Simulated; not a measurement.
**Cr₂O₃: single-point calculation (part 2 of 4)**

Cr₂O₃ (slab, 35 atoms in the cell); DFT PBE+U, scalar-relativistic, plane waves, PAW, Ueff = 3.7 eV on Cr d, spin-polarised; cutoff 420 eV, 6×6×1 k-mesh, Gaussian smearing of 0.05 eV, collinear spins. The structure derives from an entry of the Crystallography Open Database.

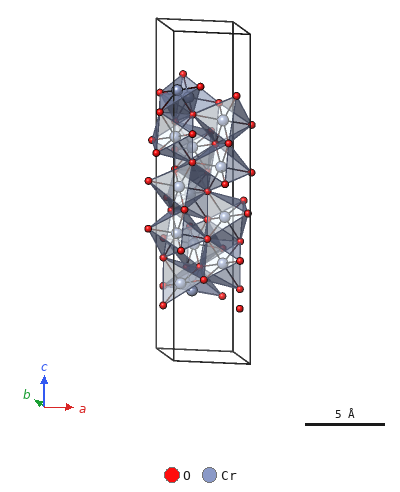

Figure 1. The structure as given in the input (polyhedral view of the cell of the calculation, with the vacuum cut short, seen slightly off an axis; polyhedra are completed across the faces of the cell). An atom can appear more than once, as a periodic image.

What the program printed, continued:
```
SCF iter   1: F=—  HF=-59234.417905 eV  |F-HF|=—  |Δ(HF+E_count)|=         —  Δρ=1.05e-1 (↑1.05e-1 ↓9.45e-2)  dr2=2.90e2  dr2_m=3.95e0  M=42.000 μB ∫|m|=43.074 μB  β_m=0.30  ethr=3.10e-3  p=0.000 e·Å  D=3.98e-14 V/Å  ΔV_dip=-0.00 eV  dr2_dipole=3.88e-9  V_vac-E_F(+/−)=4.91/4.91 eV  ⟨swp⟩=6.6  Hψ=32915  notcnv=0  defer=29
efield: sawtooth ramp at fractional position 0.9500 (placed from the atoms, in the widest stretch of the axis that holds none; the zero of the levels goes with the place), width 0.1000; the density the first Hamiltonian is built on has a dipole p = 0.000 e·Å; the dipole correction subtracts the counter field D = 3.98e-14 V/Å, which shifts the + side's vacuum level by -0.00 eV against the − side's; the planar-averaged density in the ramp window peaks in size at 1.7e-5 e/Å³
preconditioner: auto → none  [metal: Δε(μ)=0.007 eV  Ē_g=13.016 eV  σ=0.050 eV  W_gap=0.08  n_scr=156 (ndim 8)  ℏωp=20.2 eV  f_vac=0.454  D(μ)=16.76/eV (n_scr^D=108)  sad-step TF]
SCF iter   2: F=—  HF=-59186.108354 eV  |F-HF|=—  |Δ(HF+E_count)|=    4.83e1  Δρ=4.76e-2 (↑3.60e-2 ↓4.76e-2)  dr2=5.38e1  dr2_m=2.16e0  M=42.000 μB ∫|m|=45.327 μB  β_m=1.00  ethr=3.10e-3  p=0.000 e·Å  D=8.00e-9 V/Å  ΔV_dip=-0.00 eV  dr2_dipole=1.58e-8  V_vac-E_F(+/−)=6.32/6.32 eV  ⟨swp⟩=3.5  Hψ=21932  notcnv=0  defer=1135  κ⁻¹=1.0e0(r=1)
SCF iter   3: F=—  HF=-59181.302539 eV  |F-HF|=—  |Δ(HF+E_count)|=    4.81e0  Δρ=3.80e-2 (↑3.80e-2 ↓1.81e-2)  dr2=9.29e0  dr2_m=1.69e0  M=42.000 μB ∫|m|=49.590 μB  β_m=1.00  ethr=3.10e-3  p=-0.000 e·Å  D=-5.23e-5 V/Å  ΔV_dip=0.00 eV  dr2_dipole=3.47e-6  V_vac-E_F(+/−)=5.72/5.72 eV  ⟨swp⟩=4.2  Hψ=19434  notcnv=0  defer=1149  κ⁻¹=2.4e-2(r=2)
SCF iter   4: F=—  HF=-59182.233036 eV  |F-HF|=—  |Δ(HF+E_count)|=   9.30e-1  Δρ=2.30e-2 (↑2.30e-2 ↓1.10e-2)  dr2=9.11e0  dr2_m=5.28e-1  M=42.000 μB ∫|m|=47.927 μB  β_m=0.30  ethr=2.89e-3  p=0.001 e·Å  D=3.38e-4 V/Å  ΔV_dip=-0.01 eV  dr2_dipole=2.25e-5  V_vac-E_F(+/−)=5.07/5.08 eV  ⟨swp⟩=4.2  Hψ=15427  notcnv=0  defer=1189  κ⁻¹=1.5e-2(r=3)
SCF iter   5: F=—  HF=-59183.048555 eV  |F-HF|=—  |Δ(HF+E_count)|=   8.16e-1  Δρ=1.96e-2 (↑1.96e-2 ↓7.66e-3)  dr2=6.34e0  dr2_m=3.25e-1  M=42.000 μB ∫|m|=47.443 μB  β_m=1.20  ethr=2.83e-3  p=-0.000 e·Å  D=-1.05e-4 V/Å  ΔV_dip=0.00 eV  dr2_dipole=1.17e-6  V_vac-E_F(+/−)=5.01/5.01 eV  ⟨swp⟩=3.6  Hψ=15561  notcnv=0  defer=1218
Mixer restart at iter 5: flushing history
spin-set hold released at iteration 5 (site moments contracting): the magnetisation degrees of freedom join the quasi-Newton model from the next iteration; the mixer history was flushed
SCF iter   6: F=—  HF=-59183.975511 eV  |F-HF|=—  |Δ(HF+E_count)|=   9.27e-1  Δρ=3.44e-2 (↑3.44e-2 ↓7.98e-3)  dr2=1.21e1  dr2_m=1.63e0  M=42.000 μB ∫|m|=49.570 μB  β_m=1.20  ethr=1.97e-3  p=0.000 e·Å  D=1.27e-4 V/Å  ΔV_dip=-0.00 eV  dr2_dipole=2.27e-6  V_vac-E_F(+/−)=5.15/5.15 eV  ⟨swp⟩=4.8  Hψ=17444  notcnv=0  defer=1222  κ⁻¹=1.0e0(r=1)
density mixer auto → broyden: gapped, with many states about μ (density of states about μ 0.40 of a free-electron gas's, 156 screened modes)
SCF iter   7: F=—  HF=-59183.138647 eV  |F-HF|=—  |Δ(HF+E_count)|=   8.37e-1  Δρ=7.34e-3 (↑7.34e-3 ↓4.19e-3)  dr2=7.48e-1  dr2_m=4.95e-2  M=42.000 μB ∫|m|=48.153 μB  β_m=1.20  ethr=1.97e-3  p=-0.000 e·Å  D=-5.38e-6 V/Å  ΔV_dip=0.00 eV  dr2_dipole=4.49e-10  V_vac-E_F(+/−)=5.01/5.01 eV  ⟨swp⟩=2.4  Hψ=12773  notcnv=0  defer=1215  κ⁻¹=1.6e-2(r=2)
SCF iter   8: F=—  HF=-59183.317001 eV  |F-HF|=—  |Δ(HF+E_count)|=   1.78e-1  Δρ=3.75e-3 (↑3.75e-3 ↓2.82e-3)  dr2=1.81e-1  dr2_m=1.04e-2  M=42.000 μB ∫|m|=48.223 μB  β_m=1.20  ethr=2.32e-4  p=-0.000 e·Å  D=-2.83e-5 V/Å  ΔV_dip=0.00 eV  dr2_dipole=4.12e-7  V_vac-E_F(+/−)=5.04/5.03 eV  ⟨swp⟩=5.5  Hψ=12494  notcnv=0  defer=1222  κ⁻¹=2.8e-3(r=3)
SCF iter   9: F=—  HF=-59183.599102 eV  |F-HF|=—  |Δ(HF+E_count)|=   2.82e-1  Δρ=3.75e-3 (↑3.75e-3 ↓1.41e-3)  dr2=1.42e-1  dr2_m=2.01e-2  M=42.000 μB ∫|m|=48.207 μB  β_m=1.20  ethr=5.63e-5  p=0.000 e·Å  D=1.19e-4 V/Å  ΔV_dip=-0.00 eV  dr2_dipole=4.76e-6  V_vac-E_F(+/−)=4.99/5.00 eV  ⟨swp⟩=5.3  Hψ=14761  notcnv=0  defer=1216  κ⁻¹=2.2e-3(r=4)
SCF iter  10: F=—  HF=-59183.698023 eV  |F-HF|=—  |Δ(HF+E_count)|=   9.89e-2  Δρ=2.57e-3 (↑2.57e-3 ↓7.66e-4)  dr2=8.87e-2  dr2_m=7.31e-3  M=42.000 μB ∫|m|=48.120 μB  β_m=1.20  ethr=4.40e-5  p=-0.001 e·Å  D=-1.99e-4 V/Å  ΔV_dip=0.01 eV  dr2_dipole=6.23e-6  V_vac-E_F(+/−)=5.00/4.99 eV  ⟨swp⟩=5.7  Hψ=12419  notcnv=0  defer=1212  κ⁻¹=5.4e-4(r=5)
SCF iter  11: F=—  HF=-59183.708430 eV  |F-HF|=—  |Δ(HF+E_count)|=   1.04e-2  Δρ=1.34e-3 (↑1.34e-3 ↓5.50e-4)  dr2=1.84e-2  dr2_m=1.95e-3  M=42.000 μB ∫|m|=47.991 μB  β_m=1.20  ethr=2.76e-5  p=0.001 e·Å  D=2.06e-4 V/Å  ΔV_dip=-0.01 eV  dr2_dipole=6.87e-6  V_vac-E_F(+/−)=4.97/4.97 eV  ⟨swp⟩=2.4  Hψ=10682  notcnv=0  defer=1203  κ⁻¹=9.2e-5(r=6)
SCF iter  12: F=—  HF=-59183.718383 eV  |F-HF|=—  |Δ(HF+E_count)|=   9.95e-3  Δρ=5.89e-4 (↑5.89e-4 ↓3.67e-4)  dr2=3.23e-3  dr2_m=3.64e-4  M=42.000 μB ∫|m|=47.855 μB  β_m=1.20  ethr=5.73e-6  p=-0.001 e·Å  D=-3.13e-4 V/Å  ΔV_dip=0.01 eV  dr2_dipole=1.44e-5  V_vac-E_F(+/−)=4.96/4.95 eV  ⟨swp⟩=3.3  Hψ=14010  notcnv=0  defer=1204  κ⁻¹=6.8e-5(r=7)
SCF iter  13: F=—  HF=-59183.726289 eV  |F-HF|=—  |Δ(HF+E_count)|=   7.91e-3  Δρ=3.63e-4 (↑3.63e-4 ↓2.10e-4)  dr2=1.61e-3  dr2_m=1.13e-4  M=42.000 μB ∫|m|=47.776 μB  β_m=1.20  ethr=1.00e-6  p=0.003 e·Å  D=6.61e-4 V/Å  ΔV_dip=-0.02 eV  dr2_dipole=6.16e-5  V_vac-E_F(+/−)=4.95/4.97 eV  ⟨swp⟩=3.3  Hψ=14744  notcnv=0  defer=1204  κ⁻¹=2.4e-5(r=8)
SCF iter  14: F=—  HF=-59183.728491 eV  |F-HF|=—  |Δ(HF+E_count)|=   2.20e-3  Δρ=3.76e-4 (↑3.76e-4 ↓1.54e-4)  dr2=9.38e-4  dr2_m=1.80e-4  M=42.000 μB ∫|m|=47.766 μB  β_m=1.20  ethr=5.01e-7  p=-0.002 e·Å  D=-5.30e-4 V/Å  ΔV_dip=0.02 eV  dr2_dipole=4.23e-5  V_vac-E_F(+/−)=4.97/4.96 eV  ⟨swp⟩=2.6  Hψ=13150  notcnv=0  defer=1200  κ⁻¹=3.0e-5(r=8)
SCF iter  15: F=—  HF=-59183.730893 eV  |F-HF|=—  |Δ(HF+E_count)|=   2.40e-3  Δρ=4.14e-4 (↑4.14e-4 ↓1.26e-4)  dr2=1.36e-3  dr2_m=2.00e-4  M=42.000 μB ∫|m|=47.751 μB  β_m=1.20  ethr=2.91e-7  p=0.002 e·Å  D=4.80e-4 V/Å  ΔV_dip=-0.01 eV  dr2_dipole=3.58e-5  V_vac-E_F(+/−)=4.97/4.98 eV  ⟨swp⟩=2.7  Hψ=14270  notcnv=0  defer=1201  κ⁻¹=5.6e-4(r=8)
SCF iter  16: F=—  HF=-59183.732011 eV  |F-HF|=—  |Δ(HF+E_count)|=   1.12e-3  Δρ=2.60e-4 (↑2.60e-4 ↓1.10e-4)  dr2=4.64e-4  dr2_m=6.76e-5  M=42.000 μB ∫|m|=47.734 μB  β_m=1.20  ethr=2.91e-7  p=0.000 e·Å  D=6.22e-5 V/Å  ΔV_dip=-0.00 eV  dr2_dipole=8.74e-8  V_vac-E_F(+/−)=4.98/4.98 eV  ⟨swp⟩=3.0  Hψ=14429  notcnv=0  defer=1203  κ⁻¹=4.6e-4(r=8)
SCF iter  17: F=—  HF=-59183.733045 eV  |F-HF|=—  |Δ(HF+E_count)|=   1.03e-3  Δρ=1.68e-4 (↑1.68e-4 ↓8.28e-5)  dr2=1.78e-4  dr2_m=2.45e-5  M=42.000 μB ∫|m|=47.727 μB  β_m=1.20  ethr=1.44e-7  p=-0.001 e·Å  D=-2.70e-4 V/Å  ΔV_dip=0.01 eV  dr2_dipole=7.68e-6  V_vac-E_F(+/−)=4.99/4.98 eV  ⟨swp⟩=3.0  Hψ=15384  notcnv=0  defer=1200  κ⁻¹=7.7e-4(r=8)
SCF iter  18: F=—  HF=-59183.733459 eV  |F-HF|=—  |Δ(HF+E_count)|=   4.14e-4  Δρ=1.48e-4 (↑1.48e-4 ↓6.46e-5)  dr2=1.58e-4  dr2_m=2.06e-5  M=42.000 μB ∫|m|=47.736 μB  β_m=1.20  ethr=5.52e-8  p=0.001 e·Å  D=2.42e-4 V/Å  ΔV_dip=-0.01 eV  dr2_dipole=6.66e-6  V_vac-E_F(+/−)=4.98/4.99 eV  ⟨swp⟩=3.0  Hψ=14899  notcnv=0  defer=1201  κ⁻¹=7.1e-4(r=8)
SCF iter  19: F=—  HF=-59183.733889 eV  |F-HF|=—  |Δ(HF+E_count)|=   4.30e-4  Δρ=1.33e-4 (↑1.33e-4 ↓4.29e-5)  dr2=1.47e-4  dr2_m=2.20e-5  M=42.000 μB ∫|m|=47.755 μB  β_m=1.20  ethr=4.92e-8  p=-0.000 e·Å  D=-5.33e-5 V/Å  ΔV_dip=0.00 eV  dr2_dipole=4.04e-7  V_vac-E_F(+/−)=4.99/4.99 eV  ⟨swp⟩=3.1  Hψ=14494  notcnv=0  defer=1201  κ⁻¹=1.7e-3(r=8)
SCF iter  20: F=—  HF=-59183.734117 eV  |F-HF|=—  |Δ(HF+E_count)|=   2.28e-4  Δρ=9.71e-5 (↑9.71e-5 ↓3.30e-5)  dr2=8.65e-5  dr2_m=1.27e-5  M=42.000 μB ∫|m|=47.769 μB  β_m=1.20  ethr=4.57e-8  p=-0.000 e·Å  D=-5.03e-5 V/Å  ΔV_dip=0.00 eV  dr2_dipole=1.86e-7  V_vac-E_F(+/−)=4.99/4.99 eV  ⟨swp⟩=2.9  Hψ=14049  notcnv=0  defer=1200  κ⁻¹=3.9e-3(r=8)
SCF iter  21: F=—  HF=-59183.734191 eV  |F-HF|=—  |Δ(HF+E_count)|=   7.47e-5  Δρ=5.66e-5 (↑5.66e-5 ↓3.00e-5)  dr2=3.18e-5  dr2_m=2.92e-6  M=42.000 μB ∫|m|=47.780 μB  β_m=1.20  ethr=2.69e-8  p=0.000 e·Å  D=7.77e-5 V/Å  ΔV_dip=-0.00 eV  dr2_dipole=4.79e-7  V_vac-E_F(+/−)=4.99/4.99 eV  ⟨swp⟩=2.1  Hψ=13470  notcnv=0  defer=1203  κ⁻¹=4.2e-3(r=8)
SCF iter  22: F=—  HF=-59183.734255 eV  |F-HF|=—  |Δ(HF+E_count)|=   6.40e-5  Δρ=1.90e-5 (↑1.90e-5 ↓1.22e-5)  dr2=3.10e-6  dr2_m=2.37e-7  M=42.000 μB ∫|m|=47.789 μB  β_m=1.20  ethr=9.89e-9  p=-0.000 e·Å  D=-5.52e-5 V/Å  ΔV_dip=0.00 eV  dr2_dipole=2.61e-7  V_vac-E_F(+/−)=4.99/4.99 eV  ⟨swp⟩=3.0  Hψ=14760  notcnv=0  defer=1202  κ⁻¹=1.1e-3(r=8)
SCF iter  23: F=—  HF=-59183.734262 eV  |F-HF|=—  |Δ(HF+E_count)|=   6.29e-6  Δρ=1.98e-5 (↑1.98e-5 ↓9.60e-6)  dr2=2.87e-6  dr2_m=3.61e-7  M=42.000 μB ∫|m|=47.791 μB  β_m=1.20  ethr=9.62e-10  p=0.000 e·Å  D=1.55e-5 V/Å  ΔV_dip=-0.00 eV  dr2_dipole=1.55e-8  V_vac-E_F(+/−)=4.99/4.99 eV  ⟨swp⟩=2.5  Hψ=13766  notcnv=0  defer=1202  κ⁻¹=2.1e-3(r=8)
SCF iter  24: F=—  HF=-59183.734271 eV  |F-HF|=—  |Δ(HF+E_count)|=   9.16e-6  Δρ=1.06e-5 (↑1.06e-5 ↓7.62e-6)  dr2=1.06e-6  dr2_m=4.64e-8  M=42.000 μB ∫|m|=47.791 μB  β_m=1.20  ethr=8.90e-10  p=-0.000 e·Å  D=-1.37e-5 V/Å  ΔV_dip=0.00 eV  dr2_dipole=1.85e-8  V_vac-E_F(+/−)=4.99/4.99 eV  ⟨swp⟩=3.0  Hψ=14241  notcnv=0  defer=1202  κ⁻¹=1.0e-3(r=8)
SCF iter  25: F=—  HF=-59183.734277 eV  |F-HF|=—  |Δ(HF+E_count)|=   5.90e-6  Δρ=9.71e-6 (↑9.71e-6 ↓4.65e-6)  dr2=8.33e-7  dr2_m=9.72e-8  M=42.000 μB ∫|m|=47.792 μB  β_m=1.20  ethr=3.31e-10  p=0.000 e·Å  D=1.01e-5 V/Å  ΔV_dip=-0.00 eV  dr2_dipole=1.85e-8  V_vac-E_F(+/−)=4.99/4.99 eV  ⟨swp⟩=3.1  Hψ=15672  notcnv=0  defer=1202  κ⁻¹=1.7e-3(r=8)
SCF iter  26: F=—  HF=-59183.734277 eV  |F-HF|=—  |Δ(HF+E_count)|=   7.58e-7  Δρ=7.89e-6 (↑7.89e-6 ↓4.19e-6)  dr2=5.75e-7  dr2_m=6.09e-8  M=42.000 μB ∫|m|=47.792 μB  β_m=1.20  ethr=2.59e-10  p=-0.000 e·Å  D=-1.91e-5 V/Å  ΔV_dip=0.00 eV  dr2_dipole=4.84e-8  V_vac-E_F(+/−)=4.99/4.99 eV  ⟨swp⟩=2.5  Hψ=12317  notcnv=0  defer=1202  κ⁻¹=1.3e-3(r=8)
SCF iter  27: F=—  HF=-59183.734278 eV  |F-HF|=—  |Δ(HF+E_count)|=   8.37e-7  Δρ=4.15e-6 (↑4.15e-6 ↓2.62e-6)  dr2=1.56e-7  dr2_m=1.77e-8  M=42.000 μB ∫|m|=47.792 μB  β_m=1.20  ethr=1.79e-10  p=0.000 e·Å  D=5.06e-6 V/Å  ΔV_dip=-0.00 eV  dr2_dipole=3.82e-9  V_vac-E_F(+/−)=4.99/4.99 eV  ⟨swp⟩=3.0  Hψ=13843  notcnv=0  defer=1202  κ⁻¹=2.6e-3(r=8)
SCF iter  28: F=—  HF=-59183.734279 eV  |F-HF|=—  |Δ(HF+E_count)|=   1.97e-7  Δρ=3.13e-6 (↑3.13e-6 ↓1.61e-6)  dr2=7.59e-8  dr2_m=1.28e-8  M=42.000 μB ∫|m|=47.793 μB  β_m=1.20  ethr=3.11e-11  p=0.000 e·Å  D=4.16e-6 V/Å  ΔV_dip=-0.00 eV  dr2_dipole=1.73e-9  V_vac-E_F(+/−)=4.99/4.99 eV  ⟨swp⟩=18.8  Hψ=66816  notcnv=0  κ⁻¹=1.6e-3(r=8)
iter 29 met the thresholds in force, and the SCF goes on: an eigenvalue changes by 1.12 meV, over its tolerance of 0.50 meV (output.eigenvalues, Limitations)
SCF iter  29: F=-59183.734279 eV  HF=-59183.734279 eV  |F-HF|=3.94e-8  |Δ(HF+E_count)|=   1.39e-7  Δρ=1.99e-6 (↑1.99e-6 ↓1.12e-6)  dr2=3.46e-8  dr2_m=3.95e-9  M=42.000 μB ∫|m|=47.792 μB  β_m=1.20  ethr=2.36e-11  p=-0.000 e·Å  D=-5.75e-6 V/Å  ΔV_dip=0.00 eV  dr2_dipole=3.77e-9  V_vac-E_F(+/−)=4.99/4.99 eV  ⟨swp⟩=10.0  Hψ=47341  notcnv=0  κ⁻¹=8.7e-4(r=8)
SCF iter  30: F=-59183.734279 eV  HF=-59183.734279 eV  |F-HF|=3.17e-8  |Δ(HF+E_count)|=   4.40e-8  Δρ=1.46e-6 (↑1.46e-6 ↓8.13e-7)  dr2=1.80e-8  dr2_m=1.94e-9  M=42.000 μB ∫|m|=47.793 μB  ethr=1.08e-11  p=0.000 e·Å  D=3.09e-6 V/Å  ΔV_dip=-0.00 eV  dr2_dipole=1.25e-9  V_vac-E_F(+/−)=4.99/4.99 eV  ⟨swp⟩=7.6  Hψ=48034  notcnv=0
SCF 1 converged in 30 iterations: F = -59183.734279 eV  dr2 = 1.80e-8
  greatest PAW one-centre occupation: 1.000 electrons in one spin orbital (limit 2), on the Cr atom at site 11 (counted from 0), in its partial waves of l = 0
Initial density: read from a saved state, or passed on in memory by an earlier SCF of this step, an earlier step, the calling program or the single point that the run made first
Starting moments: Σ|m| = 39.06 μB on 14 of 35 sites; this step starts from the density that it was given
Initial wavefunctions: those read from a saved state, or passed on in memory by an earlier step or the calling program
iter 1 solved again at ethr=5.59e-12 eV; its pass at ethr=3.11e-7 eV (dr2=1.80e-8 eV) is discarded
```

Time and hardware: a run of the PBE+U single point behind this (35 atoms in its input) took 11 min on 4 threads of Intel Xeon Platinum 8488C (Sapphire Rapids), with a peak memory of 6.8 GiB. Launch command: `dft run input.yaml --threads 4 --pin off --max-ram 10240MiB --backend cpu --events-out ev --progress --plain --runs-dir out`. The host was shared, so the time is rough. The program was a development build.
